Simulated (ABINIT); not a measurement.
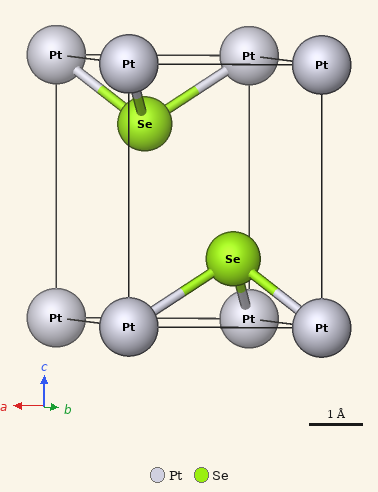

Figure 1. The structure as given in the input (ball-and-stick view of the cell of the calculation, seen at an oblique angle). An atom can appear more than once, as a periodic image.

# Single-point calculation of PtSe₂

System: PtSe₂ (P-1, 3 atoms in the cell).
Method: Kohn-Sham DFT of a periodic cell, PBE, JTH PAW PBE v2.0, no spin polarisation (ABINIT 10.8.3).

The structure derives from an entry of the Crystallography Open Database. The geometry was changed: shear strain of 4 %.

**The input**
```
# Pseudopotentials
pp_dirpath "./"
pseudos "Pt.GGA_PBE-JTH.xml, Se.GGA_PBE-JTH.xml"

# Structure
acell 3*1.0 Angstrom
rprim
     3.7240000000     0.0744800000     0.0000000000
    -1.7974984279     3.1878386037     0.0000000000
     0.0000000000     0.0000000000     5.0620000000
ntypat 2
znucl 78 34
natom 3
typat 1 2 2
xcart
     0.0000000000     0.0000000000     0.0000000000
     3.5593001464     2.1018784978     7.1743452321
     0.0812602036     4.0630101945     2.3914484107
chkprim 0
chksymtnons 0
tolsym 1.0e-6

# Plane-wave basis
ecut 16.0
pawecutdg 32.0
pawxcdev 0

# k points
kptopt 1
ngkpt 8 8 5
nshiftk 1
shiftk 0.0 0.0 0.0

# Exchange and correlation
ixc 11

# Bands and occupations
nband 15
occopt 3
tsmear 0.00183747

# SCF cycle
nstep 100
tolvrs 1.0e-9

# Output
iomode 3
prtwf 0
prteig 0
prtebands 0
enunit 2
prtden 1
prtvha 1
prtvclmb 1
prtpot 1
```

Run on 1 thread of Arm Neoverse V1, 24 GiB of memory available, shared host.

Run as:
```bash
abinit run.abi > log 2>&1
```

**What the program printed**
```
.Version 10.8.3 of ABINIT
 Symmetries : space group P-1 (#  2); Bravais aP (primitive triclinic)
================================================================================
 Values of the parameters that define the memory need of the present run
     intxc =       0    ionmov =       0      iscf =      17    lmnmax =      18
     lnmax =       6     mgfft =      36  mpssoang =       3    mqgrid =    3001
     natom =       3  nloc_mem =       2    nspden =       1   nspinor =       1
    nsppol =       1      nsym =       2    n1xccc =       1    ntypat =       2
    occopt =       3   xclevel =       2
       mpw =        1272          nfft =       26244          nkpt =         162
 PAW method is used; the additional fine FFT grid is defined by:
   mgfftf=        50    nfftf =     64800
================================================================================
================================================================================

--------------------------------------------------------------------------------
------------- Echo of variables that govern the present computation ------------
--------------------------------------------------------------------------------
 -outvars: echo values of preprocessed input variables --------
            acell      1.8897261259E+00  1.8897261259E+00  1.8897261259E+00 Bohr
              amu      1.95080000E+02  7.89600000E+01
          chkprim           0
      chksymtnons           0
             ecut      1.60000000E+01 Hartree
           enunit           2
                       outvar_i_n : Printing only first  50 k-points.
              ixc          11
                       outvar_i_n : Printing only first  50 k-points.
         kptrlatt        8    0    0      0    8    0      0    0    5
          kptrlen      4.78289682E+01
            natom           3
            nband          15
            ngfft          27      27      36
          ngfftdg          36      36      50
             nkpt         162
            nstep         100
             nsym           2
           ntypat           2
                       prtocc : prtvol=0, do not print more k-points.
           occopt           3
        pawecutdg      3.20000000E+01 Hartree
         pawxcdev           0
        prtebands           0
           prteig           0
           prtpot           1
         prtvclmb           1
           prtvha           1
            prtwf           0
            rprim      3.7240000000E+00  7.4480000000E-02  0.0000000000E+00
                      -1.7974984279E+00  3.1878386037E+00  0.0000000000E+00
                       0.0000000000E+00  0.0000000000E+00  5.0620000000E+00
          spgroup           2
           tolsym      1.00000000E-06
           tolvrs      1.00000000E-09
           tsmear      1.83747000E-03 Hartree
            typat      1  2  2
           useylm           1
                       outvars : Printing only first  50 k-points.
           xangst      0.0000000000E+00  0.0000000000E+00  0.0000000000E+00
                       1.8835005236E+00  1.1122662015E+00  3.7964999991E+00
                       4.3001048504E-02  2.1500524022E+00  1.2655000009E+00
            xcart      0.0000000000E+00  0.0000000000E+00  0.0000000000E+00
                       3.5593001476E+00  2.1018784999E+00  7.1743452354E+00
                       8.1260204800E-02  4.0630101966E+00  2.3914484140E+00
             xred      0.0000000000E+00  0.0000000000E+00  0.0000000000E+00
                       6.6666666659E-01  3.3333333341E-01  7.4999999983E-01
                       3.3333333341E-01  6.6666666659E-01  2.5000000017E-01
            znucl       78.00000   34.00000

================================================================================

 chkinp: Checking input parameters for consistency.

================================================================================
== DATASET  1 ==================================================================

--- !DatasetInfo
iteration_state: {dtset: 1, }
dimensions: {natom: 3, nkpt: 162, mband: 15, nsppol: 1, nspinor: 1, nspden: 1, mpw: 1272, }
cutoff_energies: {ecut:  16.0, pawecutdg:  32.0, }
electrons: {nelect:   2.20000000E+01, charge:   0.00000000E+00, occopt:   3.00000000E+00, tsmear:   1.83747000E-03, }
meta: {optdriver: 0, ionmov: 0, optcell: 0, iscf: 17, paral_kgb: 0, }
...

 Exchange-correlation functional for the present dataset will be:
  GGA: Perdew-Burke-Ernzerhof functional - ixc=11
  J.P.Perdew, K.Burke, M.Ernzerhof, PRL 77, 3865 (1996)

 Real(R)+Recip(G) space primitive vectors, cartesian coordinates (Bohr,Bohr^-1):
 R(1)=  7.0373401  0.1407468  0.0000000  G(1)=  0.1405145  0.0792307  0.0000000
 R(2)= -3.3967797  6.0241419  0.0000000  G(2)= -0.0032830  0.1641476  0.0000000
 R(3)=  0.0000000  0.0000000  9.5657936  G(3)=  0.0000000  0.0000000  0.1045392
 Unit cell volume ucvol=  4.1010491E+02 bohr^3
 Angles (23,13,12)=  9.00000000E+01  9.00000000E+01  1.18271201E+02 degrees

 Coarse grid specifications (used for wave-functions):

 getcut: wavevector=  0.0000  0.0000  0.0000  ngfft=  27  27  36
         ecut(hartree)=     16.000   => boxcut(ratio)=   2.05143

 Fine grid specifications (used for densities):

 getcut: wavevector=  0.0000  0.0000  0.0000  ngfft=  36  36  50
         ecut(hartree)=     32.000   => boxcut(ratio)=   2.00906

--- Pseudopotential description ------------------------------------------------
- pspini: atom type   1  psp file is ./Pt.GGA_PBE-JTH.xml
 Pseudopotential format is: paw10
 basis_size (lnmax)=  6 (lmn_size= 18), orbitals=   0   0   1   1   2   2
 Spheres core radius: rc_sph= 2.51621648
 Shapefunction is SIN type: shapef(r)=[sin(pi*r/rshp)/(pi*r/rshp)]**2
 Radius for shape functions =  2.25451594
 Compensation charge density is not taken into account in XC energy/potential

- pspini: atom type   2  psp file is ./Se.GGA_PBE-JTH.xml
 Pseudopotential format is: paw10
 basis_size (lnmax)=  4 (lmn_size=  8), orbitals=   0   0   1   1
 Spheres core radius: rc_sph= 2.21132333
 Shapefunction is BESSEL type: shapef(r,l)=aa(1,l)*jl(q(1,l)*r)+aa(2,l)*jl(q(2,l)*r)
 Radius for shape functions =  2.00656599
 Compensation charge density is not taken into account in XC energy/potential

   2.07420303E+03                                ecore*ucvol(ha*bohr**3)
--------------------------------------------------------------------------------

================================================================================

--- !BeginCycle
iteration_state: {dtset: 1, }
solver: {iscf: 17, nstep: 100, nline: 4, wfoptalg: 10, }
tolerances: {tolvrs: 1.00E-09, }
...

     iter   Etot(hartree)      deltaE(h)  residm     nres2
 ETOT  1  -46.149567237376    -4.615E+01 6.597E-02 1.035E+01
 ETOT  2  -46.315070438834    -1.655E-01 1.774E-02 1.247E+01
 ETOT  3  -46.200036453764     1.150E-01 8.737E-03 8.404E-01
 ETOT  4  -46.215148717352    -1.511E-02 2.805E-03 1.910E-01
 ETOT  5  -46.215522943631    -3.742E-04 2.666E-03 3.282E-02
 ETOT  6  -46.215546260749    -2.332E-05 1.017E-03 1.173E-02
 ETOT  7  -46.215474169450     7.209E-05 7.376E-04 3.676E-03
 ETOT  8  -46.215490726779    -1.656E-05 2.325E-04 5.878E-04
 ETOT  9  -46.215490261106     4.657E-07 1.273E-04 2.858E-04
 ETOT 10  -46.215489075481     1.186E-06 5.457E-05 5.221E-05
 ETOT 11  -46.215489307176    -2.317E-07 5.333E-05 1.142E-05
 ETOT 12  -46.215489293674     1.350E-08 2.017E-05 3.938E-06
 ETOT 13  -46.215489278062     1.561E-08 2.178E-05 5.905E-07
 ETOT 14  -46.215489283059    -4.997E-09 8.137E-06 5.618E-08
 ETOT 15  -46.215489283759    -6.996E-10 8.808E-06 6.039E-08
 ETOT 16  -46.215489283698     6.078E-11 3.285E-06 3.624E-08
 ETOT 17  -46.215489283647     5.075E-11 3.591E-06 2.323E-08
 ETOT 18  -46.215489283539     1.077E-10 1.333E-06 4.508E-10

 At SCF step   18       nres2   =  4.51E-10 < tolvrs=  1.00E-09 =>converged.

 Cartesian components of stress tensor (hartree/bohr^3)
  sigma(1 1)= -3.03106308E-04  sigma(3 2)=  4.24847245E-06
  sigma(2 2)= -2.96479128E-04  sigma(3 1)= -7.69912753E-05
  sigma(3 3)= -2.25354210E-04  sigma(2 1)=  1.07250647E-04

--- !ResultsGS
iteration_state: {dtset: 1, }
comment   : Summary of ground state results
lattice_vectors:
- [  7.0373401,   0.1407468,   0.0000000, ]
- [ -3.3967797,   6.0241419,   0.0000000, ]
- [  0.0000000,   0.0000000,   9.5657936, ]
lattice_lengths: [   7.03875,    6.91581,    9.56579, ]
lattice_angles: [ 90.000,  90.000, 118.271, ] # degrees, (23, 13, 12)
lattice_volume:   4.1010491E+02
convergence: {deltae:  1.077E-10, res2:  4.508E-10, residm:  1.333E-06, diffor: null, }
etotal    :  -4.62154893E+01
entropy   :   0.00000000E+00
fermie    :   1.40694610E-01
cartesian_stress_tensor: # hartree/bohr^3
- [ -3.03106308E-04,   1.07250647E-04,  -7.69912753E-05, ]
- [  1.07250647E-04,  -2.96479128E-04,   4.24847245E-06, ]
- [ -7.69912753E-05,   4.24847245E-06,  -2.25354210E-04, ]
pressure_GPa:   8.0902E+00
xred      :
- [  0.0000E+00,   0.0000E+00,   0.0000E+00, Pt]
- [  6.6667E-01,   3.3333E-01,   7.5000E-01, Se]
- [  3.3333E-01,   6.6667E-01,   2.5000E-01, Se]
cartesian_forces: # hartree/bohr
- [ -0.00000000E+00,  -0.00000000E+00,  -0.00000000E+00, ]
- [ -4.90440448E-03,   3.76500454E-04,  -1.38333908E-02, ]
- [  4.90440448E-03,  -3.76500454E-04,   1.38333908E-02, ]
force_length_stats: {min:   0.00000000E+00, max:   1.46818813E-02, mean:   9.78792084E-03, }
...

 Integrated electronic density in atomic spheres:
 ------------------------------------------------
 Atom  Sphere_radius  Integrated_density
    1        2.51622          8.72632080
    2        2.21132          3.92839234
    3        2.21132          3.92839234

================================================================================

 ----iterations are completed or convergence reached----

 Mean square residual over all n,k,spin=   13.047E-10; max=  13.334E-07
 reduced coordinates (array xred) for    3 atoms
       0.000000000000      0.000000000000      0.000000000000
       0.666666666585      0.333333333408      0.749999999829
       0.333333333415      0.666666666592      0.250000000171
 rms dE/dt=  6.5075E-02; max dE/dt=  1.3233E-01; dE/dt below (all hartree)
    1       0.000000000000      0.000000000000      0.000000000000
    2       0.034460971010     -0.018927273918      0.132327362046
    3      -0.034460971010      0.018927273918     -0.132327362046

 cartesian coordinates (angstrom) at end:
    1      0.00000000000000     0.00000000000000     0.00000000000000
    2      1.88350052359576     1.11226620146544     3.79649999913411
    3      0.04300104850424     2.15005240223456     1.26550000086589

 cartesian forces (hartree/bohr) at end:
    1     -0.00000000000000    -0.00000000000000    -0.00000000000000
    2     -0.00490440447517     0.00037650045385    -0.01383339081907
    3      0.00490440447517    -0.00037650045385     0.01383339081907
 frms,max,avg= 6.9211052E-03 1.3833391E-02   0.000E+00  0.000E+00  0.000E+00 h/b

 cartesian forces (eV/Angstrom) at end:
    1     -0.00000000000000    -0.00000000000000    -0.00000000000000
    2     -0.25219461802434     0.01936043175594    -0.71134155660694
    3      0.25219461802434    -0.01936043175594     0.71134155660694
 frms,max,avg= 3.5589754E-01 7.1134156E-01   0.000E+00  0.000E+00  0.000E+00 e/A
 length scales=  1.889726125908  1.889726125908  1.889726125908 bohr
              =  1.000000000000  1.000000000000  1.000000000000 angstroms
 Fermi (or HOMO) energy (hartree) =   0.14069   Average Vxc (hartree)=  -0.39098
 Eigenvalues (hartree) for nkpt= 162  k points:
 kpt#   1, nband= 15, wtk=  0.00313, kpt=  0.0000  0.0000  0.0000 (reduced coord)
  -0.43821   -0.33458   -0.12515   -0.09971   -0.09813   -0.01100   -0.00588    0.04461
   0.09745    0.10451    0.15513    0.19027    0.19512    0.27316    0.29510
      occupation numbers for kpt#   1
   2.00000    2.00000    2.00000    2.00000    2.00000    2.00000    2.00000    2.00000
   2.00000    2.00000    0.00078    0.00000    0.00000    0.00000    0.00000
 prteigrs : prtvol=0 or 1, do not print more k-points.

 Fermi (or HOMO) energy (eV) =   3.82850   Average Vxc (eV)= -10.63905
 Eigenvalues (   eV  ) for nkpt= 162  k points:
 kpt#   1, nband= 15, wtk=  0.00313, kpt=  0.0000  0.0000  0.0000 (reduced coord)
 -11.92432   -9.10434   -3.40548   -2.71312   -2.67026   -0.29921   -0.16006    1.21391
   2.65162    2.84394    4.22126    5.17739    5.30936    7.43298    8.02995
 prteigrs : prtvol=0 or 1, do not print more k-points.

--- !EnergyTerms
iteration_state     : {dtset: 1, }
comment             : Components of total free energy in Hartree
kinetic             :  1.47844177112182E+01
hartree             :  8.15204617400392E+00
xc                  : -1.55717328575578E+01
Ewald energy        : -4.30911779402183E+01
psp_core            :  5.05773764516720E+00
local_psp           : -2.50603209399368E+01
PAW spherical_terms :  9.51375962795871E+00
internal            : -4.62152705793650E+01
'-kT*entropy'       : -1.96915364019777E-04
total_energy        : -4.62154674947290E+01
total_energy_eV     : -1.25758693653765E+03
...

--- !EnergyTermsDC
iteration_state     : {dtset: 1, }
comment             : '"Double-counting" decomposition of free energy'
band_energy         : -1.76007675678281E+00
Ewald energy        : -4.30911779402183E+01
psp_core            :  5.05773764516720E+00
xc_dc               : -1.31347263731614E+01
PAW spherical_terms :  6.71295105682018E+00
internal            : -4.62152923681752E+01
'-kT*entropy'       : -1.96915364019777E-04
total_energy_dc     : -4.62154892835392E+01
total_energy_dc_eV  : -1.25758752944138E+03
...

--- !EnergyTermsWithPAWCore
iteration_state     : {dtset: 1, }
comment             : 'Components of total free energy, including PAW core contributions'
Total energy        : -2.32739605314928E+04
Total energy DC     : -2.32739605532816E+04
Total energy (eV)   : -6.33316729496168E+05
Total energy DC (eV): -6.33316730089072E+05
...

 Cartesian components of stress tensor (hartree/bohr^3)
  sigma(1 1)= -3.03106308E-04  sigma(3 2)=  4.24847245E-06
  sigma(2 2)= -2.96479128E-04  sigma(3 1)= -7.69912753E-05
  sigma(3 3)= -2.25354210E-04  sigma(2 1)=  1.07250647E-04

-Cartesian components of stress tensor (GPa)         [Pressure=  8.0902E+00 GPa]
- sigma(1 1)= -8.91769546E+00  sigma(3 2)=  1.24994375E-01
- sigma(2 2)= -8.72271710E+00  sigma(3 1)= -2.26516152E+00
- sigma(3 3)= -6.63014975E+00  sigma(2 1)=  3.15542299E+00

== END DATASET(S) ==============================================================
================================================================================

 -outvars: echo values of variables after computation  --------
            acell      1.8897261259E+00  1.8897261259E+00  1.8897261259E+00 Bohr
           etotal     -4.6215489284E+01
            fcart     -0.0000000000E+00 -0.0000000000E+00 -0.0000000000E+00
                      -4.9044044752E-03  3.7650045385E-04 -1.3833390819E-02
                       4.9044044752E-03 -3.7650045385E-04  1.3833390819E-02
            rprim      3.7240000000E+00  7.4480000000E-02  0.0000000000E+00
                      -1.7974984279E+00  3.1878386037E+00  0.0000000000E+00
                       0.0000000000E+00  0.0000000000E+00  5.0620000000E+00
           strten     -3.0310630794E-04 -2.9647912814E-04 -2.2535420972E-04
                       4.2484724544E-06 -7.6991275343E-05  1.0725064735E-04
           xangst      0.0000000000E+00  0.0000000000E+00  0.0000000000E+00
                       1.8835005236E+00  1.1122662015E+00  3.7964999991E+00
                       4.3001048504E-02  2.1500524022E+00  1.2655000009E+00
             xred      0.0000000000E+00  0.0000000000E+00  0.0000000000E+00
                       6.6666666659E-01  3.3333333341E-01  7.4999999983E-01
                       3.3333333341E-01  6.6666666659E-01  2.5000000017E-01
 Calculation completed.
```

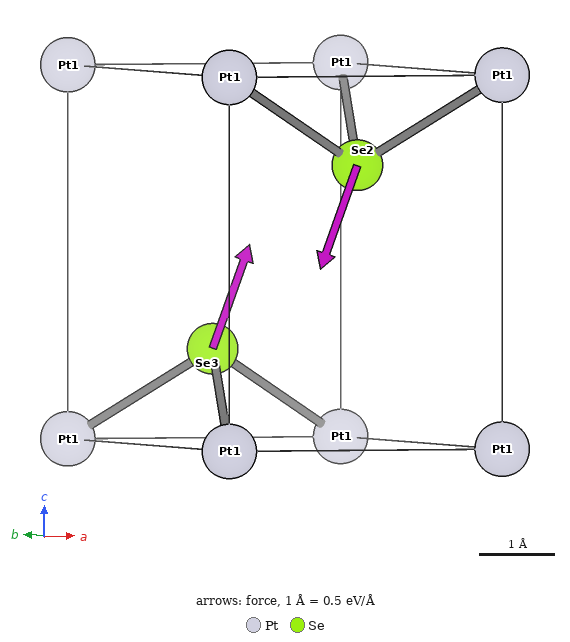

Figure 2. Forces on the atoms as pink arrows (ball-and-stick view of the cell of the calculation, seen at an oblique angle; atoms are numbered from 1 in the order of the input). The largest act on Se2, Se3 (0.75 eV/Å). The geometry is not a stationary point of this energy.

**Summary**

| quantity | value |
| --- | --- |
| outcome | converged |
| space group (tolerance 0.01 Å) | P-1 (2) |
| electrons treated | 22 |
| free energy | −1257.5875 eV |
| Fermi energy | 3.828 eV |
| gap on the k-point mesh | none (metallic) |
| pressure | 8.09 GPa |
| largest force (length of the vector) | 0.755 eV/Å |
| wall time | 2.5 min |
| peak memory | 0.21 GiB |

**Remarks**

Spin–orbit coupling is left out, which matters for Pt. The cell is under a pressure of 8.1 GPa at this level, so it is not at its volume of zero pressure.
